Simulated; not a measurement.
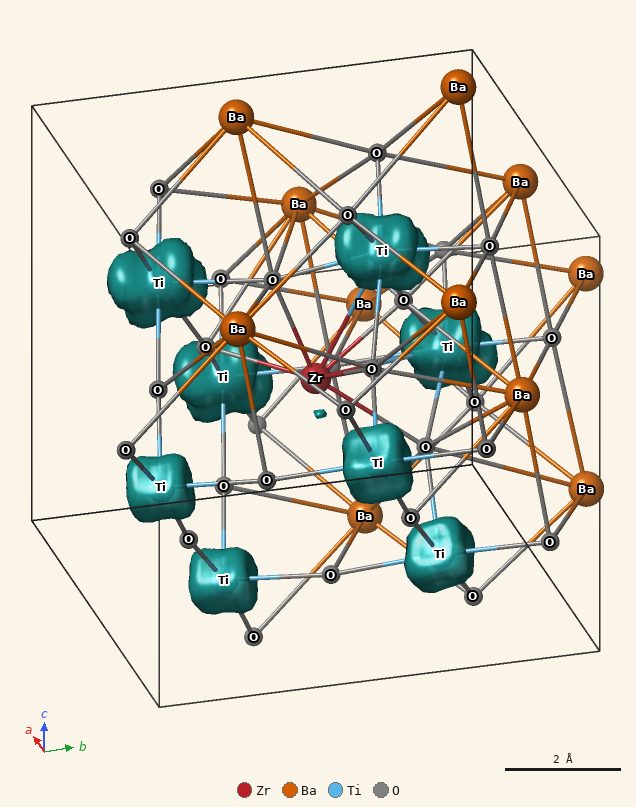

The picture shows: Zr on a barium site in BaTiO3 (40-site supercell, relaxed). Density of the Kohn–Sham states between −0.25 and +0.25 eV from the Fermi level, scaled to one electron: teal surface at 0.02 1/Å³, in the supercell (defect at the centre) seen at an oblique angle.

Host space group Amm2; k mesh 2×2×2, Gaussian smearing of 0.05 eV; spin-polarised. The Zr atom has relaxed 0.8 Å away from where it was put; distances are from its end position. Periodic copies of the defect are only 8.0 Å apart, so its states may overlap. The defect started at one place with small seeded moments; other sites and spin states weren't tried.

Computed with DFT PBE, scalar-relativistic, plane waves, PAW.

In a PAW calculation such maps are meaningful between the atoms, not at the nuclei.

**Describe this state.**

The summed density of these states is spread over much of the cell: about 10 % lies on the seven atoms within 2.4 Å of the site, out of 40. The largest shares are on two Ti atoms 3.3 Å from the site (20 % together), two Ti atoms 3.0 Å from the site (20 % together), two Ti atoms 3.8 Å from the site (15 % together) and two Ti atoms 4.0 Å from the site (10 % together). Shares are sums over atomic cells sized by the Bader volumes. Semilocal functionals often fail to trap an extra electron as a polaron in such oxides. Projected on a minimal set of atomic orbitals, a measure other than the cells, its character is Ti 3d (90 %). The window holds 4.2 one-electron states a cell. The perfect supercell's gap on this k mesh is 1.9 eV (semilocal functionals narrow gaps, and a coarse mesh can miss the band edges). The defect cell has no gap at its Fermi level, and these states belong to a host band.

Run times: 3 min (state densities), 9.3 s (perfect supercell) and 8.6 min (neutral defect), on 4 threads of Arm Neoverse V2 (shared host).
